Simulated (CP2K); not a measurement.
**Energy of LaC$_{2}$ along an even scaling of the cell**

System: LaC$_{2}$ (I4/mmm, 3 atoms in the cell).
Method: Kohn-Sham DFT of a periodic cell, PBEsol, GTH-PBE with UZH-TZVP basis, no spin polarisation (CP2K 2026.2).

The 6 runs differ only in the geometry, by an even scaling of the cell at fixed fractional positions. The structure derives from an entry of the Crystallography Open Database.

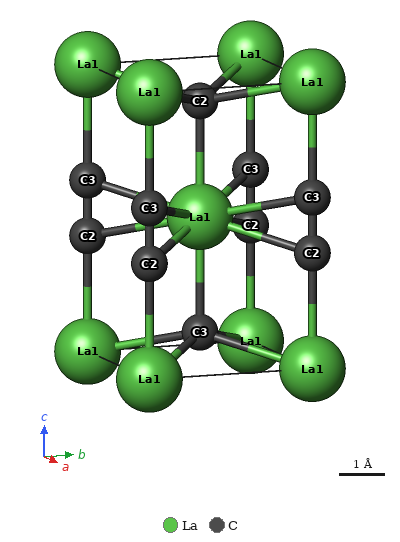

Figure 1. The structure of run 4 (ball-and-stick view of the cell 2 times as large as that of the calculation, set on its symmetry axes, seen slightly off an axis; atoms are numbered from 1 in the order of the input). An atom can appear more than once, as a periodic image.

## Input of run 4
```
&GLOBAL
  PROJECT lac2_eos
  RUN_TYPE ENERGY_FORCE
  PRINT_LEVEL LOW
&END GLOBAL
&FORCE_EVAL
  METHOD QS
  STRESS_TENSOR ANALYTICAL
  &DFT
    BASIS_SET_FILE_NAME BASIS_MOLOPT_UCL
    BASIS_SET_FILE_NAME BASIS_MOLOPT_UZH
    POTENTIAL_FILE_NAME GTH_POTENTIALS
    WFN_RESTART_FILE_NAME previous-RESTART.kp
    &MGRID
      CUTOFF 450
      REL_CUTOFF 60
      NGRIDS 4
    &END MGRID
    &QS
      METHOD GPW
      EPS_DEFAULT 1.0E-10
    &END QS
    &KPOINTS
      SCHEME MONKHORST-PACK 10 10 10
      GAMMA_CENTERED T
      SYMMETRY T
      SYMMETRY_BACKEND SPGLIB
    &END KPOINTS
    &SCF
      SCF_GUESS RESTART
      EPS_SCF 1.0E-6
      MAX_SCF 100
      ADDED_MOS 17
      CHOLESKY OFF
      EPS_EIGVAL 1.0E-7
      &DIAGONALIZATION ON
        ALGORITHM STANDARD
      &END DIAGONALIZATION
      &MIXING ON
        METHOD BROYDEN_MIXING
        ALPHA 0.4
        BETA 1.5
        NBUFFER 8
      &END MIXING
      &SMEAR ON
        METHOD FERMI_DIRAC
        ELECTRONIC_TEMPERATURE [K] 580.226
      &END SMEAR
    &END SCF
    &XC
      &XC_FUNCTIONAL
        &GGA_X_PBE_SOL
        &END GGA_X_PBE_SOL
        &GGA_C_PBE_SOL
        &END GGA_C_PBE_SOL
      &END XC_FUNCTIONAL
    &END XC
    &PRINT
      &KPOINTS ON
      &END KPOINTS
      &MULLIKEN ON
      &END MULLIKEN
      &MO ON
        ENERGIES T
        OCCUPATION_NUMBERS T
        &EACH
          QS_SCF 0
        &END EACH
        ADD_LAST NUMERIC
      &END MO
    &END PRINT
  &END DFT
  &SUBSYS
    &CELL
      A 4.3338555280 0.0000000000 0.0000000000
      B 0.7153625908 4.2744075731 0.0000000000
      C -2.5246090594 -2.1372037866 2.8001808530
      PERIODIC XYZ
    &END CELL
    &COORD
      SCALED
      La  0.0000000000 0.0000000000 0.0000000000
      C   0.5970000000 0.5970000000 0.0000000000
      C   0.4030000000 0.4030000000 0.0000000000
    &END COORD
    &KIND La
      BASIS_SET TZVP-MOLOPT-SR-GTH-q11
      POTENTIAL GTH-PBE-q11
    &END KIND
    &KIND C
      BASIS_SET TZVP-MOLOPT-PBE-GTH-q4
      POTENTIAL GTH-PBE-q4
      POTENTIAL_FILE_NAME POTENTIAL_UZH
    &END KIND
    &PRINT
      &ATOMIC_COORDINATES ON
      &END ATOMIC_COORDINATES
      &CELL ON
      &END CELL
    &END PRINT
  &END SUBSYS
  &PRINT
    &FORCES ON
    &END FORCES
    &STRESS_TENSOR ON
    &END STRESS_TENSOR
  &END PRINT
&END FORCE_EVAL
```

Command:
```bash
OMP_NUM_THREADS=1 cp2k.psmp -i lac2_eos.inp -o lac2_eos.out
```

Lattice vectors (Å) and fractional positions of run 4:
```
   4.333856    0.000000    0.000000
   0.715363    4.274408    0.000000
  -2.524609   -2.137204    2.800181
La  0.000000  0.000000  0.000000
C   0.597000  0.597000  0.000000
C   0.403000  0.403000  0.000000
```

Run 3 differs from it as follows:
```diff
-      A 4.3338555280 0.0000000000 0.0000000000
-      B 0.7153625908 4.2744075731 0.0000000000
-      C -2.5246090594 -2.1372037866 2.8001808530
+      A 4.2764467084 0.0000000000 0.0000000000
+      B 0.7058864738 4.2177862363 0.0000000000
+      C -2.4911665911 -2.1088931182 2.7630879974
```

## Results, with one run withheld

```tsv
run	volume per atom (Å³)	free energy per atom, from the lowest run given (meV)	pressure (GPa)
1	15.935	30.16	9.63
2	16.274	13.31	6.35
3	16.613	?	?
4	17.291	0.00	−1.75
5	17.630	6.06	−3.94
6	17.969	16.54	−5.93
```

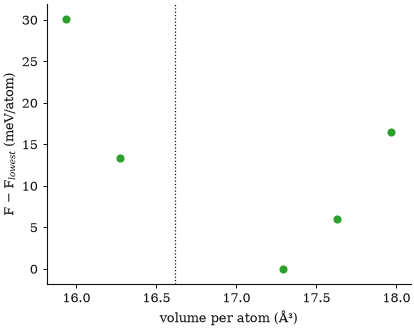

Figure 2. Free energy per atom of the runs given; the dotted line marks run 3.

Estimate the energy of run 3 from the others.

A cubic polynomial in V^(−2/3) (the Birch–Murnaghan form), fitted to the 5 runs given, misses them by under 0.01 meV per atom. With x = V^(−2/3) − 0.15132 Å⁻², it reads F = −1.2879 + 432.31 x + 6.5606e+05 x² + 1.1909e+05 x³ (meV per atom). At run 3 it gives 3.08 meV per atom, and the run itself gives 3.08. The slope of the fit gives a pressure −dF/dV of 3.37 GPa there, and the run prints 3.37 GPa. The fit has its minimum at 17.044 Å³ per atom, where V d²F/dV² gives 125 GPa. Cell shape and fractional positions are held, so this is the stiffness under even scaling; the relaxed bulk modulus wasn't computed.

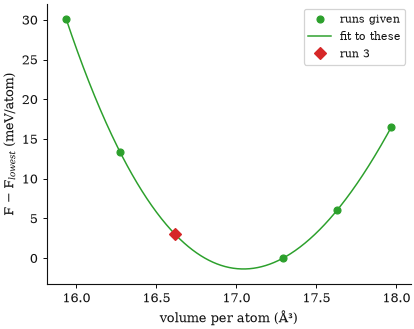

Figure 3. The fit and the withheld run.

## Some lines of the output (run 3)
```
[...]
 CELL| Volume [angstrom^3]:                                            49.838200
 CELL_REF| Volume [angstrom^3]:                                        49.838200
                        Smear method:                                FERMI_DIRAC
  Step     Update method      Time    Convergence         Total energy    Change
  Fermi energy:                                                 0.32454083061178
  Total energy:                                               -42.99325942364142
  Total energy (extrapolated to T->0):                        -42.99310523520772
 MO| E(Fermi):            0.324541 a.u.          8.831205 eV
 MO| Band gap:            0.139614 a.u.          3.799090 eV
```

Cost: 6 timed runs behind this (PBEsol single point; inputs of 3 atoms) took 2.4 to 2.9 min of wall time each (median 2.5 min), on one thread of Intel Xeon 6975P-C (Granite Rapids). The hosts were shared with other jobs.
